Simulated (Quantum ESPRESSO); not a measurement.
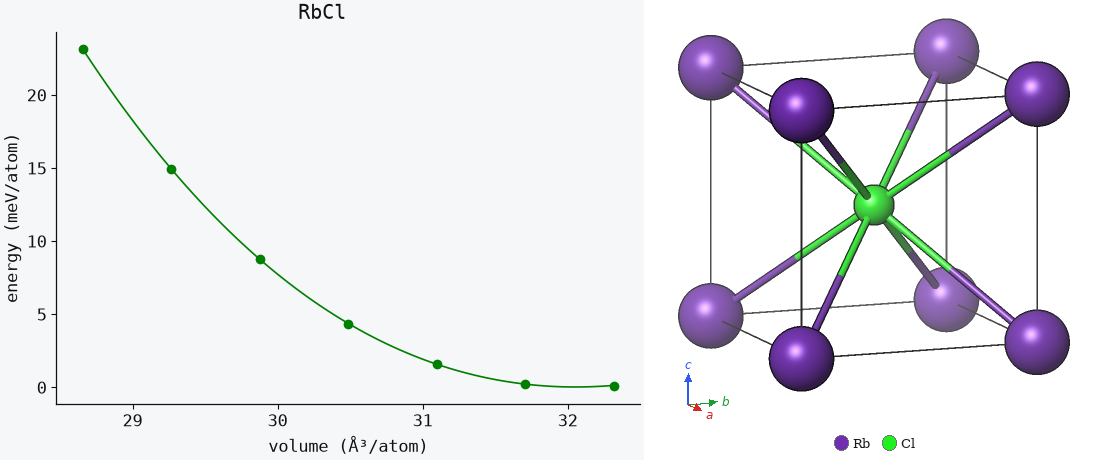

The plot gives the computed energy against volume for RbCl, space group Pm-3m (No. 221). The conventional cell is drawn beside the plot.

The given structure:
```cif
data_structure
_symmetry_space_group_name_H-M 'P 1'
_symmetry_Int_Tables_number 1
_cell_length_a 3.9360
_cell_length_b 3.9360
_cell_length_c 3.9360
_cell_angle_alpha 90.000
_cell_angle_beta 90.000
_cell_angle_gamma 90.000
_cell_volume 60.98
loop_
_atom_site_label
_atom_site_type_symbol
_atom_site_fract_x
_atom_site_fract_y
_atom_site_fract_z
_atom_site_occupancy
Rb1 Rb 0.00000 0.00000 0.00000 1
Cl1 Cl 0.50000 0.50000 0.50000 1
```

How it was computed, with Quantum ESPRESSO 7.5: plane-wave DFT, no spin polarisation; energies at scaled volumes of the given cell, shape and fractions fixed, counted from the fit's minimum, third-order Birch-Murnaghan fit. Level: PBE.

k mesh 7×7×7; occupations Fermi–Dirac; smearing width 0.05 eV; potentials SSSP 1.3 efficiency PBE; wave cutoff 816.3 eV; density cutoff 5987 eV.

This calculation gives: equilibrium volume 32.05 Å³/atom and bulk modulus 16.5 GPa.

Now Rb is replaced by Tl on all its sites, which gives TlCl in the same structure. The second calculation uses wave cutoff 748.313 eV. Predict the effect.

The equilibrium volume falls from 32.05 to 29.62 Å³/atom (−7.6 %) and the bulk modulus rises from 16.5 to 22.4 GPa (+36 %).

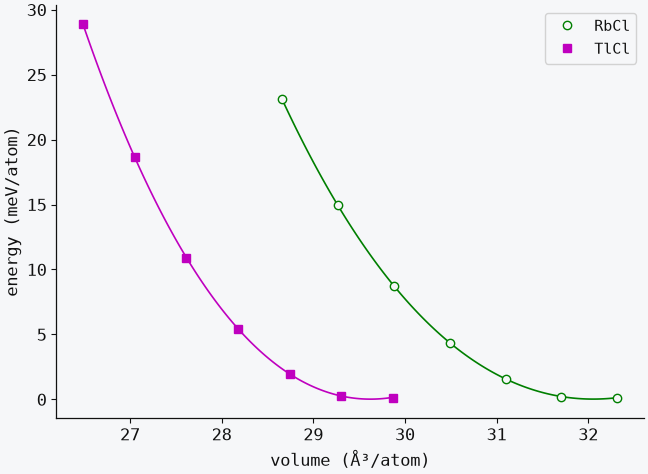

The two results together.

For TlCl, limits of the calculation: spin-orbit coupling left out, heavy elements.

V0 and the bulk modulus come from third-order Birch–Murnaghan fits.

Of two timed runs behind this (PBE equation of state; inputs of 2 atoms), the shorter needed 1.8 min of wall time and the longer 3.1 min, on one thread of Arm Neoverse V1 or Intel Xeon Platinum 8488C (Sapphire Rapids). Launch command: `OMP_NUM_THREADS=1 pw.x -in pw.in > pw.out`. The hosts were shared with other jobs.
